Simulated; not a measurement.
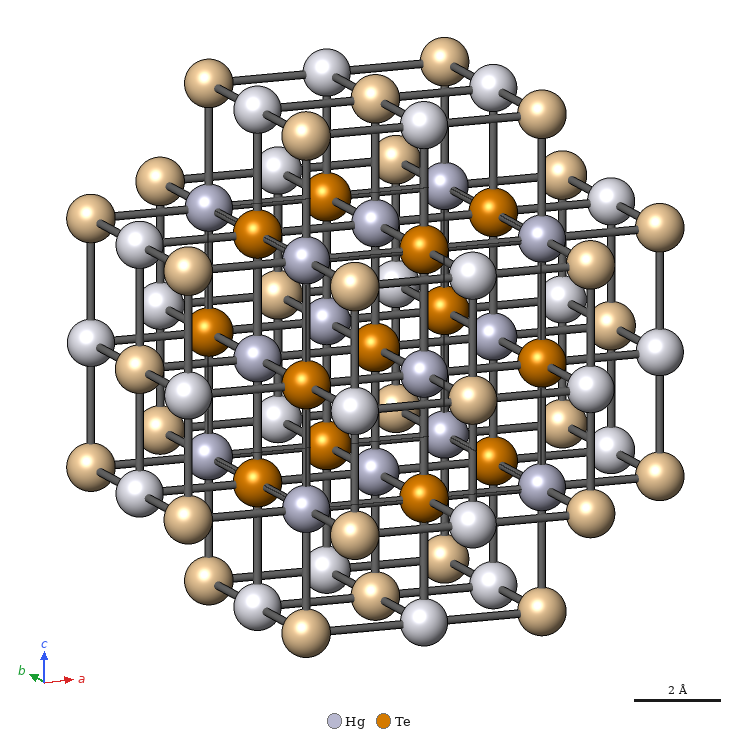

A ball-and-stick rendering, viewed slightly off an axis. The parallelepiped is the conventional unit cell. The bonded neighbours beyond the faces are included, in fainter colours.

Counted as bonded: Hg–Te up to 3.51 Å (cut-off distances).

Question: Which compound is drawn?

Answer: HgTe. The cell holds 4 Hg, 4 Te, counting shared atoms by their share.

Question: What lattice type does the structure have?

Answer: Face-centred cubic.

Question: Space group?

Answer: Fm-3m (No. 225), with Hg on 4a and Te on 4b.

Question: What is the name of this structure type?

Answer: Rock salt (NaCl type).

Question: How many neighbours does Te have, and of what kind?

Answer: Six Hg in an octahedral arrangement at about 3.0 Å.

Question: What extended units do the bonds make?

Answer: The bonds build a three-dimensional framework.

The starting point was a structure as deposited in the Crystallography Open Database. The cell was then strained or its atoms displaced on purpose. A calculation with the program used it as input.

At this level of theory the cell isn't at rest (compressed, at 5 GPa), so its distances can differ from those at equilibrium, the more so the softer the solid.

Time and hardware: the run behind this (2 atoms in its input) took 2.8 s (wall time) on one thread (processor not recorded). The program was a development build.
